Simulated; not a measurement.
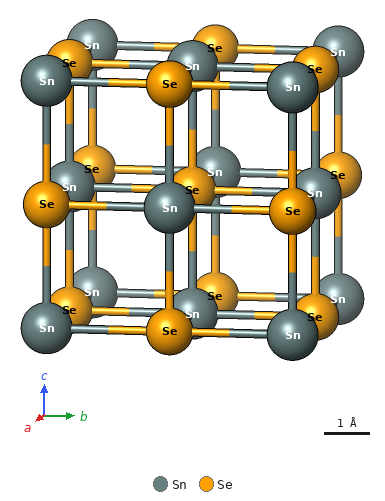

Normal modes of a crystal of SnSe relaxed at 16 GPa, space group Fm-3m (No. 225), at the zone centre. The picture is a ball-and-stick view of the conventional cell (4 times the calculation's cell), seen slightly off an axis. Lengths and directions refer to the drawn axes.

Method: DFT PBEsol, scalar-relativistic, plane waves, PAW.

The input:
```yaml
crystal:
  lattice:
    - [0.0, 2.7906202277, 2.7906202277]
    - [2.7906202277, 0.0, 2.7906202277]
    - [2.7906202277, 2.7906202277, 0.0]
  atoms:
    - { symbol: Sn, position: [0.0, 0.0, 0.0] }
    - { symbol: Se, position: [0.5, 0.5, 0.5] }
basis:
  ecutwfc: 420
kpoints:
  mp_grid: { grid: [12, 12, 12] }
hamiltonian:
  xc: pbesol
scf:
  occupations: { method: fixed }
output:
  eigenvalues: true
phonons:
  method: dfpt
  eigenvectors: true
```

Command:
```bash
dft run input.yaml --threads 1 --pin off --max-ram 3072MiB --backend cpu --events-out ev --progress --plain --runs-dir out
```

Frequencies are those without the non-analytic (LO–TO) term.

Give the spectrum at this point.

Answer. The calculation's cell holds 2 atoms, so there are 3 optical modes, in 1 level. The optical modes span T₁u. No level is unstable.

| level | symmetry | frequency (cm⁻¹) | activity |
| --- | --- | --- | --- |
| 1 | T₁u | 130 | infrared-active |

The modes drawn as arrows (one member of each degenerate set):

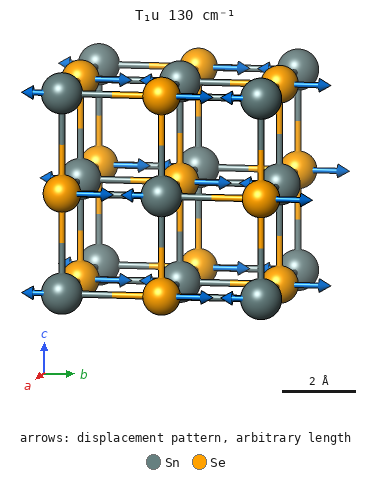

Cost: a run of the PBEsol phonon calculation behind this took 1.7 min of wall time on one thread of Intel Xeon at 2.5 GHz (Skylake/Cascade Lake), with a peak memory of 0.74 GiB. The host was shared, so the time is rough. The program was a development build.
